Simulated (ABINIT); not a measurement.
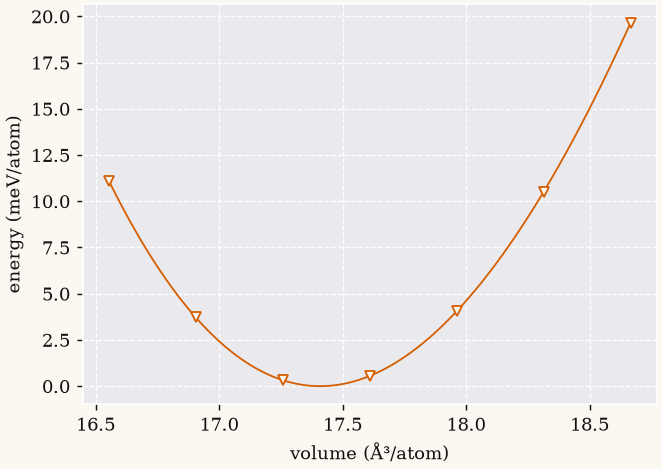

The picture above shows the energy against volume for MgS, space group Fm-3m (No. 225).

Cell as given: a = 3.679 Å, b = 3.679 Å, c = 3.679 Å, α = 60.00°, β = 60.00°, γ = 60.00°; 2 atoms.

Computed with ABINIT 10.8.3: plane-wave DFT, no spin polarisation; energies at scaled volumes of the given cell, shape and fractions fixed, counted from the fit's minimum, third-order Birch-Murnaghan fit. Level: PBEsol.

```
       setting                                    value
        k mesh                                    9×9×9
   occupations                              Fermi–Dirac
smearing width                                  0.05 eV
    potentials  PseudoDojo NC SR PBEsol v0.4.1 standard
   wave cutoff                                  1143 eV
```

Tabulate the plotted points.

```json
{"volume (Å³/atom)": "16.55", "energy (meV/atom)": "11.11"}
{"volume (Å³/atom)": "16.91", "energy (meV/atom)": "3.72"}
{"volume (Å³/atom)": "17.26", "energy (meV/atom)": "0.32"}
{"volume (Å³/atom)": "17.61", "energy (meV/atom)": "0.55"}
{"volume (Å³/atom)": "17.96", "energy (meV/atom)": "4.06"}
{"volume (Å³/atom)": "18.31", "energy (meV/atom)": "10.52"}
{"volume (Å³/atom)": "18.67", "energy (meV/atom)": "19.66"}
```

Limits of the calculation: pressures at fixed basis lie under the slope of the energies.

Run time: the PBEsol equation of state behind this (2 atoms in its input) needed 3.6 min (wall time) on one thread of Intel Xeon Platinum 8488C (Sapphire Rapids). Launch command: `abinit run.abi > log 2>&1`. The host was shared with other jobs.
